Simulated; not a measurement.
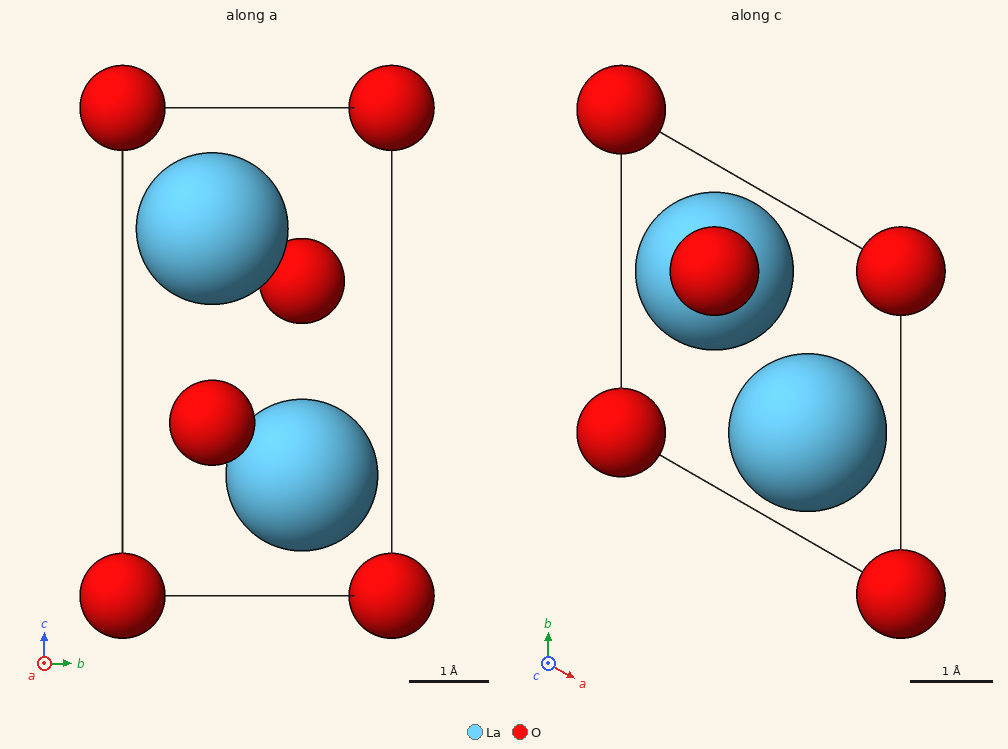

Crystal structure, spheres-only style, seen along the a axis and along the c axis. One conventional unit cell is framed, with atoms on its boundary repeated.

La₂O₃, space group P-3m1 (No. 164), a = 3.94 Å, b = 3.94 Å, c = 6.19 Å, α = 90.00°, β = 90.00°, γ = 120.00°.

Setup: DFT PBE, scalar-relativistic, plane waves, PAW; a kinetic-energy cutoff of 420 eV, a 6×6×4 k-point grid, no spin polarisation.

Q: Predict the gap.

A: An insulator at this level, with a gap of 3.83 eV on the k-mesh (the true edges may lie between mesh points, so the gap can be somewhat smaller).

Q: State the electronic part of the dielectric constant.

A: ε∞ averages 4.8.

The structure comes from a structure listed in the Materials Project. Earlier steps of the study may have refined or changed the cell and positions. It was the input of a calculation with the program.

Time and hardware: the PBE phonon run behind this needed 4 min on one thread of Intel Xeon Platinum 8488C (Sapphire Rapids), with a peak memory of 0.87 GiB. The host was shared, so the time is rough. The program was a development build.
